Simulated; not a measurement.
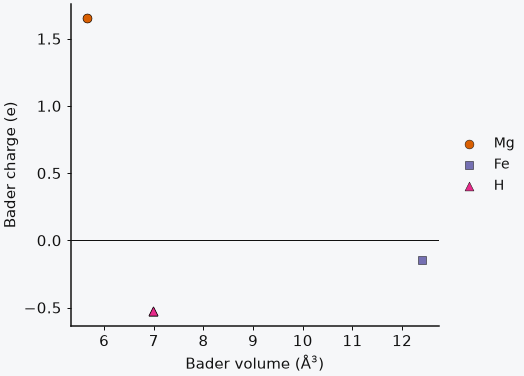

Bader charges of the atoms (positive: electrons lost), against the volumes of their basins.

System: Mg2FeH6, space group Fm-3m, 9 atoms in the cell.

```cif
data_structure
_symmetry_space_group_name_H-M 'Fm-3m'
_symmetry_Int_Tables_number 225
_cell_length_a 6.4041
_cell_length_b 6.4041
_cell_length_c 6.4041
_cell_angle_alpha 90.000
_cell_angle_beta 90.000
_cell_angle_gamma 90.000
_cell_volume 262.65
loop_
_atom_site_label
_atom_site_type_symbol
_atom_site_symmetry_multiplicity
_atom_site_Wyckoff_symbol
_atom_site_fract_x
_atom_site_fract_y
_atom_site_fract_z
_atom_site_occupancy
Mg1 Mg 8 c 0.25000 0.75000 0.75000 1
Fe1 Fe 4 a 0.00000 0.00000 0.00000 1
H1 H 24 e 0.24347 0.00000 0.00000 1
```

Method: DFT PBEsol, scalar-relativistic, plane waves, PAW, no spin polarisation, 8×8×8 k mesh, 420 eV cutoff.

> Which way does charge flow, and how much?

The Bader charges are Mg +1.65 e, Fe −0.14 e and H −0.53 e. Summed over the cell, Mg gives up most (3.3 e) and H takes most (3.2 e).

> Which atoms take the most room?

Fe has the largest basins, 12.4 Å³ on average, and Mg the smallest, 5.7 Å³.

Run time: the PBEsol single point behind this (9 atoms in its input) needed 40 s of wall time on 2 threads of Arm Neoverse V2, with a peak memory of 0.43 GiB. Command: `dft run input.yaml --threads 2 --pin off --max-ram 5120MiB --backend cpu --events-out ev --progress --plain --runs-dir out`. The host was shared with other jobs. The program was a development build.
